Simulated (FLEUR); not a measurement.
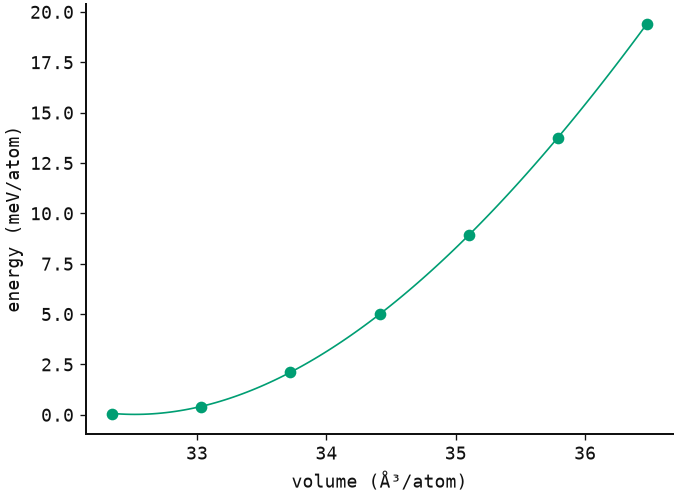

The plot gives the computed energy against volume.

How it was computed, with FLEUR MaX-R8.1 (later development tree): all-electron LAPW DFT, no spin polarisation; energies at scaled volumes of the given cell, shape and fractions fixed, counted from the fit's minimum, third-order Birch-Murnaghan fit. Level: PBEsol.

**For which of these solids was it computed?**
A. LiCl, Fm-3m (No. 225)
B. SrCl₂, Fm-3m (No. 225)
C. RbAu, Pm-3m (No. 221)

C, RbAu: energy from 0.05 meV/atom to 19.41 meV/atom, V0 32.52 Å³/atom, B0 16.2 GPa. The others give: SrCl₂, energy from 0.29 meV/atom to 23.38 meV/atom, V0 27.47 Å³/atom, B0 38 GPa; LiCl, energy from 0.01 meV/atom to 15.59 meV/atom, V0 16.23 Å³/atom, B0 35.1 GPa.

For RbAu, limits of the calculation: spin-orbit coupling left out, heavy elements.
